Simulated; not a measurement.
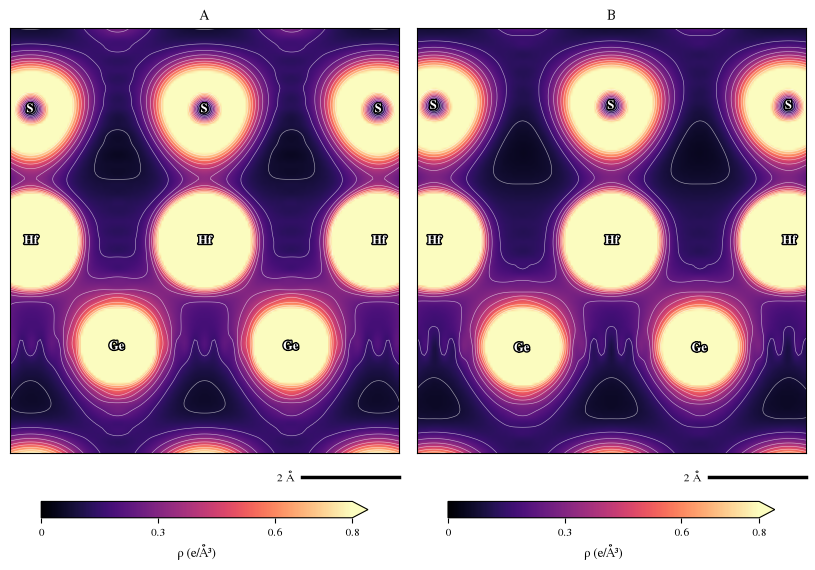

HfGeS. The valence charge density (pseudo) of two cells that differ in size, on the (010) plane of each (indices in the axes of the calculation cell), at one length scale and on one colour scale: B has 18.0 Å³ an atom and A 16.9.

Space group P4/nmm.

All numbers below come from an electronic-structure code, DFT PBEsol, scalar-relativistic, plane waves, PAW.

Core electrons are frozen (PAW), and the valence fields are smoothed inside the atomic spheres.

The larger cell:

```
Hf Ge S
1.0
     3.65650    0.00000    0.00000
     0.00000    3.65650    0.00000
     0.00000    0.00000    8.05683
Hf Ge S
2 2 2
Direct
  0.00000 0.50000 0.27436
  0.50000 0.00000 0.72564
  0.00000 0.00000 0.00000
  0.50000 0.50000 0.00000
  0.00000 0.50000 0.61951
  0.50000 0.00000 0.38049
```

The smaller cell: a = 3.585 Å, b = 3.585 Å, c = 7.899 Å, α = 90.00°, β = 90.00°, γ = 90.00°.

**What changes from the larger cell to the smaller?**

From the larger cell to the smaller, one Hf–S contact goes from 2.78 to 2.71 Å, and the density at its midpoint from 0.3 to 0.34 e/Å³; Hf–Ge goes from 2.87 to 2.82 Å, and the density at its midpoint from 0.28 to 0.3 e/Å³; the pressure goes from −7 to 0.0 GPa.

Wall time of the runs with 6 atoms in the input: PBEsol relaxation, 2.2 min; PBEsol cell relaxation, 4.5 min. They ran on one thread of Arm Neoverse V1. The times give a sense of scale, and aren't a controlled comparison. The hosts were shared with other jobs. The program was a development build.
